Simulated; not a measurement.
**Mg$_{8}$CO$_{8}$: nudged elastic band (part 2 of 2)**

Mg$_{8}$CO$_{8}$ (defect cell, 17 atoms in the cell); DFT PBE-D3(BJ), scalar-relativistic, plane waves, PAW, PAW set soft_1, spin-polarised; cutoff 420 eV, 2×2×2 k-mesh, Gaussian smearing of 0.02 eV, collinear spins. The structure derives from an entry of the Crystallography Open Database. The run did not end well. It belongs to a series of runs on one base structure; here: band between the two ends.

Geometry of the input (Å; fractional positions):
```
0.0000  4.1980  4.1980
4.1980  0.0000  4.1980
4.1980  4.1980  0.0000
Mg 0.0037  0.0221  -0.0303
O  0.2402  0.2767  0.2421
Mg 0.0037  0.0221  0.5050
O  0.2402  0.2767  0.7415
Mg -0.0032  0.5431  -0.0197
O  0.2513  0.7725  0.2383
Mg -0.0145  0.5416  0.4867
O  0.2401  0.7776  0.7414
Mg 0.4921  0.0216  -0.0066
O  0.8049  0.0836  0.3061
Mg 0.4685  0.0222  0.5049
O  0.7408  0.2767  0.7414
Mg 0.4790  0.5431  -0.0198
O  0.7371  0.7726  0.2383
Mg 0.4790  0.5431  0.4981
O  0.7371  0.7726  0.7525
C  0.7168  0.3473  0.2181
```

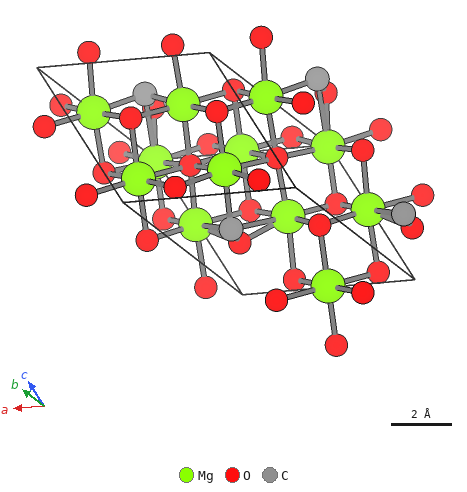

Figure 1. The input geometry (ball-and-stick view of the cell of the calculation, seen at an oblique angle; bonded neighbours outside the cell are drawn too).

## Log, continued
```
NEB image 5
Initial density: handed on by an earlier stage of this run
Starting moments: Σ|m| = 0.62 μB on 2 of 17 sites; this step starts from the density that it was given
Initial wavefunctions: those handed on with the density
preconditioner: auto → Resta (q_TF=auto, 2.677 Å⁻¹)  ε∞=3.4  [insulator: Δε(μ)=0.296 eV  Ē_g=16.096 eV  σ=0.020 eV  W_gap=1.00  n_scr=58 (ndim 8)  ℏωp=25.2 eV  f_vac=0.000  D(μ)=0.00/eV (n_scr^D=0)  ε∞_Penn≈3.4]
spin=Collinear: Resta preconditioning applied to the charge; magnetization (m = ρ↑ − ρ↓) channel mixes plain (no charge-response kernel on spin).
  greatest PAW one-centre occupation: 1.000 electrons in one spin orbital (limit 2), on the Mg atom at site 4 (counted from 0), in its partial waves of l = 1
NEB image 1
preconditioner: auto → Resta (q_TF=auto, 2.677 Å⁻¹)  ε∞=3.5  [insulator: Δε(μ)=0.149 eV  Ē_g=15.908 eV  σ=0.020 eV  W_gap=1.00  n_scr=58 (ndim 8)  ℏωp=25.2 eV  f_vac=0.000  D(μ)=0.00/eV (n_scr^D=0)  ε∞_Penn≈3.5]
spin=Collinear: Resta preconditioning applied to the charge; magnetization (m = ρ↑ − ρ↓) channel mixes plain (no charge-response kernel on spin).
[...]
SCF iter  94: F=—  HF=-20197.806462 eV  |F-HF|=—  |Δ(HF+E_count)|=   3.71e-5  Δρ=7.08e-4 (↑6.83e-4 ↓7.08e-4)  dr2=5.25e-4  dr2_m=4.51e-4  M=1.251 μB ∫|m|=1.296 μB  β_m=0.01  ethr=1.17e-8  ⟨swp⟩=2.0  Hψ=1579  notcnv=0  defer=177
SCF iter  95: F=—  HF=-20197.806661 eV  |F-HF|=—  |Δ(HF+E_count)|=   1.98e-4  Δρ=4.76e-4 (↑4.62e-4 ↓4.76e-4)  dr2=2.43e-4  dr2_m=2.04e-4  M=1.257 μB ∫|m|=1.302 μB  β_m=0.03  ethr=1.17e-8  ⟨swp⟩=3.0  Hψ=2188  notcnv=0  defer=177
SCF iter  96: F=—  HF=-20197.806682 eV  |F-HF|=—  |Δ(HF+E_count)|=   2.15e-5  Δρ=4.62e-4 (↑4.43e-4 ↓4.62e-4)  dr2=2.25e-4  dr2_m=1.90e-4  M=1.258 μB ∫|m|=1.304 μB  β_m=0.02  ethr=1.17e-8  ⟨swp⟩=2.0  Hψ=1579  notcnv=0  defer=177
SCF iter  97: F=—  HF=-20197.806664 eV  |F-HF|=—  |Δ(HF+E_count)|=   1.83e-5  Δρ=4.81e-4 (↑4.68e-4 ↓4.81e-4)  dr2=2.54e-4  dr2_m=2.07e-4  M=1.257 μB ∫|m|=1.303 μB  β_m=0.01  ethr=1.17e-8  ⟨swp⟩=2.0  Hψ=1587  notcnv=0  defer=177
SCF iter  98: F=—  HF=-20197.806806 eV  |F-HF|=—  |Δ(HF+E_count)|=   1.42e-4  Δρ=4.82e-4 (↑4.66e-4 ↓4.82e-4)  dr2=2.50e-4  dr2_m=2.06e-4  M=1.275 μB ∫|m|=1.321 μB  β_m=0.04  ethr=1.17e-8  ⟨swp⟩=1.0  Hψ=3485  notcnv=0
SCF iter  99: F=—  HF=-20197.806753 eV  |F-HF|=—  |Δ(HF+E_count)|=   5.28e-5  Δρ=4.29e-4 (↑4.10e-4 ↓4.29e-4)  dr2=1.90e-4  dr2_m=1.65e-4  M=1.267 μB ∫|m|=1.313 μB  β_m=0.03  ethr=1.17e-8  ⟨swp⟩=1.0  Hψ=3117  notcnv=0
SCF iter 100: F=—  HF=-20197.806805 eV  |F-HF|=—  |Δ(HF+E_count)|=   5.20e-5  Δρ=4.43e-4 (↑4.23e-4 ↓4.43e-4)  dr2=1.98e-4  dr2_m=1.77e-4  M=1.275 μB ∫|m|=1.321 μB  β_m=0.12  ethr=1.17e-8  ⟨swp⟩=1.0  Hψ=3117  notcnv=0
Step failed. What follows is not a result of the run: it is the report of the last solve that finished, which converged after 11 SCF iterations.
Magnetization: 2.0000 μB (67.0000 up, 65.0000 down)
Absolute magnetization: 2.0528 μB (∫|ρ↑−ρ↓|, with the PAW one-centre terms)
Spin contamination: 0.0046 ħ² per cell (⟨S²⟩ above its minimum at these occupations)
Per-site moments (μB) at R_I (Å): [(0.009316801083509598, 0.8327918111489706), (0.027437280667172586, 0.8441094799394138), (-0.00010189672453655013, 0.8409462148551472), (-0.000405096345970014, 0.7969360384346268), (0.011493132220208119, 0.7275813959560602), (0.027967619558514192, 0.8476767715764923), (0.002638802172612076, 0.7621088864728398), (0.04318372689235807, 0.8357947496920636), (0.017709998421884695, 0.8196426258084789), (0.04855230925420169, 0.8278898879660672), (0.004172716423532351, 0.7567626176645816), (0.03479946630351573, 0.8434129254329433), (-0.0004826606148568059, 0.8574657278502795), (0.24290231460096962, 0.5571894786548032), (0.003588528106644818, 0.785269147028022), (0.03999145676881119, 0.8552123945217698), (0.4214090614189684, 0.5571894786548032)]
Free energy (F): -20198.373580 eV
Harris-Foulkes:  -20198.373580 eV  (|F-HF|=4.91e-10)
Internal energy: -20198.373580 eV  (E = F + TS)
E sigma→0 (E₀):  -20198.373580 eV
Fermi energy:    12.297689 eV
--- Per-component energies (eV) ---
  E_band       = -2247.923122
  E_kinetic    = 2058.324332
  E_local      = -13537.616211  (includes V_loc(G=0)·N_el)
  E_nonlocal   = 2003.886444
  E_hartree    = 4506.275502
  E_xc         = -858.136296
  E_vxc        = -1097.556683  (∫ρ·V_xc dr)
  E_paw        = -3804.688130  (= ΣΔE_a)
  E_vpaw       = -687.517329  (= ΣTr[D̂ρ^β])
  E_aug_tail   = 0.005583  (compensation charges beyond the density's cutoff)
  E_ewald      = -10561.312091
  E_disp       = -5.112712  (pairwise vdW)
  E_smearing   = -0.000000  (= −TS)
  E_closure    = 0.000000  (closes the sum)
  Σ components = -20198.373580   (vs F -20198.373580, Δ=0.00e0)
--- Forces (eV/Å), atoms counted from 1 ---
  atom   1  Mg     0.22670934     0.11585238    -1.57415188
  atom   2  O     -0.55930561     0.36659738     0.18176743
  atom   3  Mg    -0.10380414    -0.52078393    -0.41498489
  atom   4  O      0.07912842    -0.03372812     0.04055711
  atom   5  Mg    -2.59597289    -0.04433814    -0.21434648
  atom   6  O     -0.18180202    -0.08795287    -0.23449874
  atom   7  Mg     0.07583546    -0.19416069    -0.04145502
  atom   8  O     -0.00476859     0.04893908    -0.11167817
  atom   9  Mg    -0.55767594     1.29001937    -0.11450819
  atom  10  O     -0.00946069    -0.99128784     0.11100626
  atom  11  Mg    -0.33975012     0.37946735     0.26187075
  atom  12  O      0.18191207     0.38296158    -0.53970516
  atom  13  Mg    -0.00325282     0.57239041     0.39253661
  atom  14  O     -2.16864087    -2.12826014     1.38877769
  atom  15  Mg    -0.69718439     0.08182432     0.49498764
  atom  16  O     -0.09659895     0.14731228    -0.09799107
  atom  17  C      6.75466215     0.61516503     0.47181361
  max |Σ_I F_I| component: 3.04e-5 eV/Å
--- Band table (eV; the first three rows and the last of 16) ---
  k-point 0 ↑: bands = ["-63.7788", "-63.5907", "-63.5247", "-63.5180", "-63.4530", "-63.2863", "-63.0594", "-62.9838", "-30.6052", "-30.5321", "-30.5305", "-30.4147", "-30.3578", "-30.3444", "-30.3383", "-30.3014", "-30.2875", "-30.2723", "-30.2706", "-30.2557", "-30.2486", "-30.1951", "-30.1937", "-30.0957", "-30.0422", "-30.0302", "-29.8379", "-29.8235", "-29.8140", "-29.8098", "-29.7330", "-29.7234", "-11.2460", "-9.1212", "-7.8165", "-7.2261", "-7.1412", "-7.0161", "-6.7474", "-6.4448", "0.0601", "2.8899", "2.9847", "3.6709", "3.8865", "4.0524", "4.2346", "5.5041", "6.2289", "6.5437", "6.6647", "6.9791", "7.0195", "7.1799", "7.3797", "7.6403", "7.7490", "8.1226", "8.1755", "8.2526", "8.3268", "8.4005", "8.7490", "8.8871", "9.0016", "10.9821", "11.0706", "13.9245", "16.3441", "16.4165", "16.6086", "16.9348", "17.7231", "18.1356", "18.6068", "20.1112", "20.3253", "21.0614", "21.1433", "21.2829", "21.4562", "21.6936", "22.1912", "22.5848"]
  k-point 1 ↑: bands = ["-63.7788", "-63.5907", "-63.5247", "-63.5180", "-63.4530", "-63.2863", "-63.0594", "-62.9839", "-30.6034", "-30.5312", "-30.5276", "-30.4089", "-30.3533", "-30.3407", "-30.3367", "-30.3044", "-30.2916", "-30.2775", "-30.2710", "-30.2551", "-30.2475", "-30.1952", "-30.1920", "-30.0990", "-30.0453", "-30.0319", "-29.8373", "-29.8227", "-29.8133", "-29.8109", "-29.7338", "-29.7286", "-11.2116", "-9.0524", "-7.7424", "-7.4260", "-7.2097", "-6.9817", "-6.8174", "-6.5184", "0.5907", "3.4073", "3.5548", "3.8563", "4.2125", "4.2865", "4.8659", "5.0391", "5.8482", "6.1056", "6.1453", "6.4037", "6.5787", "6.9826", "7.0683", "7.1205", "7.3483", "7.4649", "7.8409", "7.8564", "8.1981", "8.3483", "8.5062", "8.6676", "9.4749", "11.4190", "11.9849", "15.7537", "16.0876", "17.7419", "17.9804", "18.0705", "18.4979", "18.6202", "19.3358", "19.9548", "20.2163", "20.4573", "20.8924", "21.1457", "21.2856", "21.5762", "21.6512", "21.9247"]
  k-point 2 ↑: bands = ["-63.7788", "-63.5907", "-63.5244", "-63.5183", "-63.4530", "-63.2863", "-63.0594", "-62.9839", "-30.6030", "-30.5302", "-30.5291", "-30.4082", "-30.3544", "-30.3437", "-30.3385", "-30.2891", "-30.2837", "-30.2763", "-30.2693", "-30.2627", "-30.2540", "-30.2011", "-30.1935", "-30.0989", "-30.0455", "-30.0312", "-29.8381", "-29.8221", "-29.8130", "-29.8103", "-29.7342", "-29.7288", "-11.2099", "-9.0705", "-7.6457", "-7.5503", "-7.1139", "-7.0404", "-6.7782", "-6.5200", "0.1657", "3.2783", "3.8840", "4.0570", "4.2390", "4.7233", "5.0017", "5.0938", "5.4595", "6.2335", "6.5269", "6.6428", "6.8014", "6.8870", "6.9597", "7.0657", "7.2600", "7.5939", "7.6944", "7.7997", "8.0625", "8.2981", "8.4597", "8.6339", "8.8946", "11.0388", "11.4857", "15.7885", "16.5260", "17.8882", "18.0658", "18.1592", "18.6359", "19.6403", "19.7806", "19.8735", "20.0316", "20.1801", "20.5482", "21.2122", "21.5140", "21.5802", "21.7504", "21.9570"]
  k-point 7 ↓: bands = ["-63.7769", "-63.5888", "-63.5194", "-63.5153", "-63.4370", "-63.2815", "-63.0596", "-62.9696", "-30.5982", "-30.5303", "-30.5201", "-30.4149", "-30.3527", "-30.3390", "-30.3239", "-30.2986", "-30.2840", "-30.2700", "-30.2560", "-30.2425", "-30.2315", "-30.1921", "-30.1832", "-30.0904", "-30.0381", "-30.0242", "-29.8390", "-29.8249", "-29.8164", "-29.7797", "-29.7229", "-29.7139", "-10.6732", "-9.0604", "-7.6477", "-7.4244", "-7.1041", "-6.9098", "-6.7933", "-6.4145", "1.3579", "3.9392", "3.9617", "4.2403", "4.3413", "4.7074", "4.9128", "5.0734", "5.9175", "6.2194", "6.6301", "6.8203", "6.8372", "6.9100", "7.1005", "7.2433", "7.2822", "7.5934", "7.9557", "8.0201", "8.4221", "8.5174", "8.5460", "8.7627", "9.6403", "12.6720", "12.9368", "15.9389", "16.3941", "18.0074", "18.0290", "18.2935", "19.0811", "19.4045", "19.4427", "20.1301", "20.2861", "20.4033", "20.8083", "21.1522", "21.2647", "21.6176", "21.7932", "21.9497"]
End of that report.
Error: did not converge after 100 iterations: dr2 = 1.98e-4 (threshold 1.00e-7), under the density mixer `msr1`, which `scf.mixing.algorithm: auto` chose by the deck's other keys (type `scf.mixing.algorithm: msr1` to keep it); raise `scf.max_iter`, which need not help a stalled SCF, or adjust the mixing (`scf.mixing`) or, under a smearing, its width (`scf.occupations.width`, in either direction: another width is another result); this run sums exchange and correlation on more points than the dense box has (`basis.xc_grid`), where a deck that converges on the dense box may not converge: try another level (where the key is left out runs that use forces, runs that use the stress, dielectric runs by a finite field, finite-displacement phonons, runs of phonons.displacement_patterns under a GGA or a meta-GGA, phonons by method: dfpt, dielectric runs by the response, runs on support functions, runs on PAW files under a meta-GGA or a hybrid on one, runs at kind: all_electron or under a hybrid on a GGA, runs under a text's formulas of a gradient, and runs on PAW files that evaluate rPW86 or Becke's exchange or LYP's correlation can take a finer level, which can go by the root key accuracy; a number is taken as typed), or, where it is served, `1`, the dense box, on which forces and the stress change with where the atoms sit on the grid; a lower level also moves a field's Born charges, by the response (dielectric, § Limitations, in the input reference) or by a finite field; under a meta-GGA, try another mixer (`scf.mixing.algorithm: anderson` or `broyden`); mind that the stability of the state on which such a run converges can go unchecked at the default of `scf.lower_state_search`; see `basis.xc_grid`, Limitations — the other mixer that `auto` picks from is left to try (`scf.mixing.algorithm: broyden`); it can need more iterations, either can converge an SCF that the other leaves open, and the two can end on different states; the input reference at `scf.mixing.algorithm` says more, and from which start to try it
```

## Outcome

```json
{"quantity": "outcome", "value": "not converged"}
{"quantity": "wall time", "value": "81 s (CPU time 2.7 min)"}
{"quantity": "peak memory", "value": "0.72 GiB"}
```

The run did not converge: “did not converge after 100 iterations: dr2 = 1.98e-4 (threshold 1.00e-7), under the density mixer `msr1`, which `scf.mixing.algorithm: auto` chose by the deck's other keys (type `scf.mixing.algorithm: msr1` to keep it) …” Its last values aren't those of a finished run. Notes on the run: a screening estimate came out negative during mixing.
